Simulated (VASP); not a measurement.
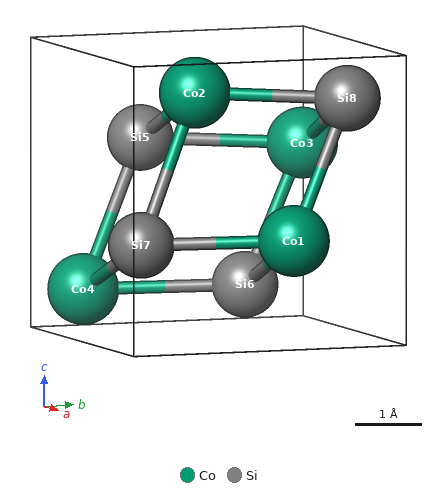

Fig. 1: The input geometry (ball-and-stick view of the cell of the calculation, seen slightly off an axis; atoms are numbered from 1 in the order of the input).

# Optical-spectrum calculation of CoSi (part 1 of 5)

CoSi (P2₁3, 8 atoms in the cell), computed with Kohn-Sham DFT of a periodic cell, PBE, VASP PAW PBE potentials, recommended, spin-polarised (VASP 6.6.1).

The structure derives from an entry of the Crystallography Open Database.

**OSZICAR**
```
N       E                     dE             d eps       ncg     rms          rms(c)
DAV:   1     0.369064700591E+03    0.36906E+03   -0.17451E+04  3256   0.801E+02
DAV:   2    -0.989274101393E+01   -0.37896E+03   -0.33275E+03  3256   0.218E+02
DAV:   3    -0.574292506391E+02   -0.47537E+02   -0.41544E+02  3562   0.768E+01
DAV:   4    -0.592330168645E+02   -0.18038E+01   -0.17846E+01  3808   0.154E+01
DAV:   5    -0.592759987319E+02   -0.42982E-01   -0.42959E-01  4504   0.199E+00    0.300E+01
RMM:   6    -0.678228662207E+02   -0.85469E+01   -0.29549E+01  4100   0.264E+01    0.315E+01
RMM:   7    -0.547434748401E+02    0.13079E+02   -0.72359E+00  3892   0.124E+01    0.756E+00
RMM:   8    -0.547555105902E+02   -0.12036E-01   -0.14333E-01  3956   0.118E+00    0.199E+00
RMM:   9    -0.547335820720E+02    0.21929E-01   -0.32585E-02  4340   0.595E-01    0.127E+00
RMM:  10    -0.547270590545E+02    0.65230E-02   -0.93222E-03  4803   0.331E-01    0.577E-01
RMM:  11    -0.547251426181E+02    0.19164E-02   -0.28256E-03  5089   0.157E-01    0.335E-01
RMM:  12    -0.547248674354E+02    0.27518E-03   -0.78287E-04  5314   0.798E-02    0.122E-01
RMM:  13    -0.547249477243E+02   -0.80289E-04   -0.17957E-04  4947   0.409E-02    0.278E-02
RMM:  14    -0.547249528366E+02   -0.51123E-05   -0.55646E-05  5536   0.192E-02    0.166E-02
RMM:  15    -0.547249532169E+02   -0.38029E-06   -0.80349E-06  5163   0.709E-03
   1 F= -.54724953E+02 E0= -.54724830E+02  d E =-.246807E-03  mag=    -0.0004
 imaginary and real dielectric function
```

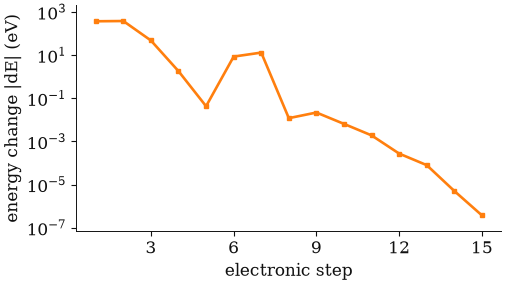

Fig. 2: Convergence of the self-consistent field: energy change |dE| against the electronic step. It takes 15 electronic steps. The density is held fixed in the first few steps, and dE rises again when its update begins.

**Parts of OUTCAR**
```
EDIFF = 1E-6
   ENCUT = 520
   GGA = PE
   ISIF = 2
   ISMEAR = 0
   ISPIN = 2
   LASPH = T
   LORBIT = 11
   LREAL = F
   NELM = 120
   PREC = Accurate

 ion  position               nearest neighbor table
   1  0.860  0.640  0.360-   5 2.28   6 2.33   7 2.33   8 2.33   7 2.47   8 2.47   6 2.47   2 2.72
                             2 2.72   4 2.72   4 2.72   3 2.72   3 2.72
   2  0.640  0.360  0.860-   6 2.28   5 2.33   7 2.33   8 2.33   5 2.47   7 2.47   8 2.47   1 2.72
                             1 2.72   3 2.72   3 2.72   4 2.72   4 2.72
   3  0.360  0.860  0.640-   7 2.28   6 2.33   5 2.33   8 2.33   6 2.47   5 2.47   8 2.47   4 2.72
                             2 2.72   2 2.72   4 2.72   1 2.72   1 2.72
   4  0.140  0.140  0.140-   8 2.28   6 2.33   7 2.33   5 2.33   6 2.47   5 2.47   7 2.47   1 2.72
                             3 2.72   3 2.72   1 2.72   2 2.72   2 2.72
   5  0.157  0.343  0.657-   1 2.28   2 2.33   3 2.33   4 2.33   3 2.47   4 2.47   2 2.47   8 2.75
                             6 2.75   6 2.75   8 2.75   7 2.75   7 2.75
   6  0.343  0.657  0.157-   2 2.28   1 2.33   3 2.33   4 2.33   1 2.47   3 2.47   4 2.47   8 2.75
                             5 2.75   5 2.75   7 2.75   7 2.75   8 2.75
   7  0.657  0.157  0.343-   3 2.28   2 2.33   1 2.33   4 2.33   2 2.47   1 2.47   4 2.47   8 2.75
                             8 2.75   5 2.75   6 2.75   6 2.75   5 2.75
   8  0.843  0.843  0.843-   4 2.28   2 2.33   3 2.33   1 2.33   2 2.47   1 2.47   3 2.47   5 2.75
                             6 2.75   7 2.75   7 2.75   5 2.75   6 2.75

  LATTYP: Found a simple cubic cell.
 ALAT       =     4.4380000000

  Lattice vectors:

 A1 = (   4.4380000000,   0.0000000000,   0.0000000000)
 A2 = (   0.0000000000,   4.4380000000,   0.0000000000)
 A3 = (   0.0000000000,   0.0000000000,   4.4380000000)

Analysis of symmetry for initial positions (statically):
=====================================================================
 Subroutine PRICEL returns:
 Original cell was already a primitive cell.

 Routine SETGRP: Setting up the symmetry group for a
 simple cubic supercell.

 Subroutine GETGRP returns: Found 12 space group operations
 (whereof  3 operations were pure point group operations)
 out of a pool of 48 trial point group operations.

The static configuration has the point symmetry C_3 .
 The point group associated with its full space group is T   .

Analysis of symmetry for dynamics (positions and initial velocities):
=====================================================================
 Subroutine PRICEL returns:
 Original cell was already a primitive cell.

 Routine SETGRP: Setting up the symmetry group for a
 simple cubic supercell.

 Subroutine GETGRP returns: Found 12 space group operations
 (whereof  3 operations were pure point group operations)
 out of a pool of 48 trial point group operations.

The dynamic configuration has the point symmetry C_3 .
 The point group associated with its full space group is T   .

Analysis of structural, dynamic, and magnetic symmetry:
=====================================================================
 Subroutine PRICEL returns:
 Original cell was already a primitive cell.

 Routine SETGRP: Setting up the symmetry group for a
 simple cubic supercell.

 Subroutine GETGRP returns: Found 12 space group operations
 (whereof  3 operations were pure point group operations)
 out of a pool of 48 trial point group operations.

The overall configuration has the point symmetry C_3 .
 The point group associated with its full space group is T   .

 Subroutine INISYM returns: Found 12 space group operations
 (whereof  3 operations are pure point group operations),
 and found     1 'primitive' translations

----------------------------------------------------------------------------------------

                                     Primitive cell

  volume of cell :      87.4102

  direct lattice vectors                    reciprocal lattice vectors
     4.438000000  0.000000000  0.000000000     0.225326724  0.000000000  0.000000000
     0.000000000  4.438000000  0.000000000     0.000000000  0.225326724  0.000000000
     0.000000000  0.000000000  4.438000000     0.000000000  0.000000000  0.225326724

  length of vectors
     4.438000000  4.438000000  4.438000000     0.225326724  0.225326724  0.225326724

  position of ions in fractional coordinates (direct lattice)
     0.860000000  0.640000000  0.360000000
     0.640000000  0.360000000  0.860000000
     0.360000000  0.860000000  0.640000000
     0.140000000  0.140000000  0.140000000
     0.157000000  0.343000000  0.657000000
     0.343000000  0.657000000  0.157000000
     0.657000000  0.157000000  0.343000000
     0.843000000  0.843000000  0.843000000

  ion indices of the primitive-cell ions
   primitive index   ion index
                 1           1
                 2           2
                 3           3
                 4           4
                 5           5
                 6           6
                 7           7
                 8           8

----------------------------------------------------------------------------------------

 KPOINTS: k-points

Automatic generation of k-mesh.
 Grid dimensions read from file:
 generate k-points for:    5    5    5

 Generating k-lattice:

  Cartesian coordinates                     Fractional coordinates (reciprocal lattice)
     0.045065345  0.000000000  0.000000000     0.200000000  0.000000000  0.000000000
     0.000000000  0.045065345  0.000000000     0.000000000  0.200000000  0.000000000
     0.000000000  0.000000000  0.045065345     0.000000000  0.000000000  0.200000000

  Length of vectors
     0.045065345  0.045065345  0.045065345

  Shift w.r.t. Gamma in fractional coordinates (k-lattice)
     0.000000000  0.000000000  0.000000000

 Subroutine IBZKPT returns following result:
 ===========================================

 Found     11 irreducible k-points:

 Following reciprocal coordinates:
            Coordinates               Weight
  0.000000  0.000000  0.000000      1.000000
  0.200000  0.000000  0.000000      6.000000
  0.400000  0.000000  0.000000      6.000000
  0.200000  0.200000  0.000000     12.000000
  0.400000  0.200000  0.000000     12.000000
 -0.200000  0.400000  0.000000     12.000000
  0.400000  0.400000  0.000000     12.000000
  0.200000  0.200000  0.200000      8.000000
  0.400000  0.200000  0.200000     24.000000
  0.400000  0.400000  0.200000     24.000000
  0.400000  0.400000  0.400000      8.000000
   k-points           NKPTS =     11   k-points in BZ     NKDIM =     11   number of bands    NBANDS=     74
   number of dos      NEDOS =   2000   number of ions     NIONS =      8
   total plane-waves  NPLWV =  46656
   dimension x,y,z NGX =    36 NGY =   36 NGZ =   36
   dimension x,y,z NGXF=    72 NGYF=   72 NGZF=   72
   ions per type =               4   4
   NGX,Y,Z   is equivalent  to a cutoff of  13.49, 13.49, 13.49 a.u.
   NGXF,Y,Z  is equivalent  to a cutoff of  26.97, 26.97, 26.97 a.u.
 SYSTEM =  unknown system
   PREC   = accura    normal or accurate (medium, high low for compatibility)
   ISTART =      0    job   : 0-new  1-cont  2-samecut
   ICHARG =      2    charge: 1-file 2-atom 10-const
   ISPIN  =      2    spin polarized calculation?
   LNONCOLLINEAR =      F non collinear calculations
   LSORBIT =      F    spin-orbit coupling
   LASPH  =      T    aspherical Exc in radial PAW
   ENCUT  =  520.0 eV  38.22 Ry    6.18 a.u.   8.25  8.25  8.25*2*pi/ulx,y,z
   NELM   =    120;   NELMIN=  2; NELMDL= -5     # of ELM steps
   EDIFF  = 0.1E-05   stopping-criterion for ELM
   LREAL  =      F    real-space projection
   EDIFFG = 0.1E-04   stopping-criterion for IOM
   NSW    =      0    number of steps for IOM
   IBRION =     -1    ionic relax: 0-MD 1-quasi-New 2-CG
   NFREE  =      0    steps in history (QN), initial steepest desc. (CG)
   ISIF   =      2    stress and relaxation
   ISYM   =      2    0-nonsym 1-usesym 2-fastsym
   POTIM  = 0.5000    time-step for ionic-motion
   TEBEG  =    0.0;   TEEND  =   0.0 temperature during run
   PSTRESS=    0.0 pullay stress
   NELECT =      52.0000    total number of electrons
   NUPDOWN=      -1.0000    fix difference up-down
   EMIN   =  10.00;   EMAX   =-10.00  energy-range for DOS
   EFERMI =   0.00;   METHOD = LEGACY
   ISMEAR =     0;   SIGMA  =   0.02  broadening in eV -4-tet -1-fermi 0-gaus
   EFERMI_NEDOS =   21; number of points for ismear=-14 and -15
   IALGO  =     68    algorithm
   IMIX   =      4    mixing-type and parameters
     AMIX     =   0.40;   BMIX     =  1.00
     AMIX_MAG =   1.60;   BMIX_MAG =  1.00
  volume/ion in A,a.u.               =      10.93        73.73
  Fermi-wavevector in a.u.,A,eV,Ry     =   1.376856  2.601881 25.793021  1.895734
  Thomas-Fermi vector in A             =   2.502063
   LORBIT       =     11    0 simple, 1 ext, 2 COOP (PROOUT), +10 PAW based schemes
   GGA     = PE    functional components
   LHFCALC =     F    Hartree Fock is set to
   AEXX    =    0.0000 exact exchange contribution
   IVDW    =     0    specifies the selected vdW correction
   LEPSILON=     F    determine dielectric tensor
   LRPA    =     F    only Hartree local field effects (RPA)
 spin polarized calculation
 RMM-DIIS sequential band-by-band and
 Gauss-broadening in eV      SIGMA  =   0.02
  energy-cutoff  :      520.00
  volume of cell :       87.41
 maximum number of plane-waves:      2373
 NGX is ok and might be reduce to    36
   NGX = 17   NGY = 17   NGZ = 17

 number of electron      51.9999992 magnetization       0.0008141

 number of electron      51.9999992 magnetization      -0.0010764

 Free energy of the ion-electron system (eV)
  ---------------------------------------------------
  ext. energy  EPLUGINS =         0.00000000
  ---------------------------------------------------
  free energy    TOTEN  =       -54.72495322 eV

  energy without entropy =      -54.72470641  energy(sigma->0) =      -54.72482981

 E-fermi :  12.0470     XC(G=0): -12.8397     alpha+bet :-19.7775

 val. band max:       12.0411075811   @ k =   0.0000   0.0000   0.0000
 cond. band min:      12.1120290516   @ k =   0.4000   0.4000   0.4000
 fundamental gap:      0.0709214705
 Fermi energy:        12.0469658809

 spin component 1

 k-point     1 :       0.0000    0.0000    0.0000
  band No.  band energies     occupation
      1      -1.5952      1.00000
      2       3.8866      1.00000
      3       3.8866      1.00000
      4       3.8866      1.00000
      5       6.5957      1.00000
      6       6.5957      1.00000
      7       6.5957      1.00000
      8       8.3047      1.00000
      9       8.3047      1.00000
     10       8.3047      1.00000
     11       8.8573      1.00000
     12       8.9690      1.00000
     13       8.9690      1.00000
     14       9.2937      1.00000
     15       9.2937      1.00000
     16       9.2937      1.00000
     17       9.7301      1.00000
     18       9.7301      1.00000
     19       9.7301      1.00000
     20      11.1493      1.00000
     21      11.1493      1.00000
     22      11.1493      1.00000
     23      11.2788      1.00000
     24      11.2788      1.00000
     25      12.0411      0.66065
     26      12.0411      0.66065
     27      12.0411      0.66065
     28      14.5127      0.00000
     29      14.5127      0.00000
     30      14.5127      0.00000
     31      14.9773      0.00000
     32      14.9773      0.00000
     33      15.5863      0.00000
     34      15.5863      0.00000
     35      15.5863      0.00000
     36      17.0045      0.00000
     37      18.1371      0.00000
     38      18.1371      0.00000

 k-point     2 :       0.2000    0.0000    0.0000
  band No.  band energies     occupation
      1      -1.2996      1.00000
      2       2.5171      1.00000
      3       4.0727      1.00000
      4       4.7431      1.00000
      5       6.0033      1.00000
      6       6.7602      1.00000
      7       7.2751      1.00000
      8       7.6482      1.00000
      9       7.7857      1.00000
     10       8.6091      1.00000
     11       9.0258      1.00000
     12       9.0796      1.00000
     13       9.2401      1.00000
     14       9.2652      1.00000
     15       9.3281      1.00000
     16       9.3482      1.00000
     17       9.6632      1.00000
     18       9.6801      1.00000
     19      10.0373      1.00000
     20      10.8624      1.00000
     21      10.9959      1.00000
     22      11.2093      1.00000
     23      11.2822      1.00000
     24      11.3890      1.00000
     25      11.7699      1.00000
     26      11.9332      1.00000
     27      12.6098      0.00000
     28      13.7841      0.00000
     29      13.8850      0.00000
     30      14.1493      0.00000
     31      14.4056      0.00000
     32      15.4442      0.00000
     33      15.9480      0.00000
     34      15.9825      0.00000
     35      16.4602      0.00000
     36      17.3271      0.00000
     37      17.7880      0.00000
     38      18.8816      0.00000

 k-point     3 :       0.4000    0.0000    0.0000
  band No.  band energies     occupation
      1      -0.4362      1.00000
      2       0.9094      1.00000
      3       4.5868      1.00000
      4       5.1423      1.00000
      5       5.9799      1.00000
      6       6.7002      1.00000
      7       6.9119      1.00000
      8       7.1856      1.00000
      9       8.3096      1.00000
     10       8.3732      1.00000
     11       8.8768      1.00000
     12       9.1717      1.00000
     13       9.2524      1.00000
     14       9.2686      1.00000
     15       9.3407      1.00000
     16       9.3825      1.00000
     17       9.6991      1.00000
     18       9.9649      1.00000
     19      10.1637      1.00000
     20      10.4879      1.00000
     21      10.9719      1.00000
     22      11.0712      1.00000
     23      11.3367      1.00000
     24      11.3908      1.00000
     25      11.6091      1.00000
     26      11.6745      1.00000
     27      12.9461      0.00000
     28      13.2410      0.00000
     29      13.4980      0.00000
     30      13.6112      0.00000
     31      15.5697      0.00000
     32      16.0674      0.00000
     33      16.3575      0.00000
     34      16.4879      0.00000
     35      16.9269      0.00000
     36      17.4074      0.00000
     37      17.5343      0.00000
     38      17.8658      0.00000
```

The VASP run behind this (8 atoms in its input) took 2 min of wall time on one MPI rank of Intel Xeon Platinum 8488C (Sapphire Rapids). The command was `mpirun -np 1 vasp_std > vasp.out`. The host was shared with other jobs.
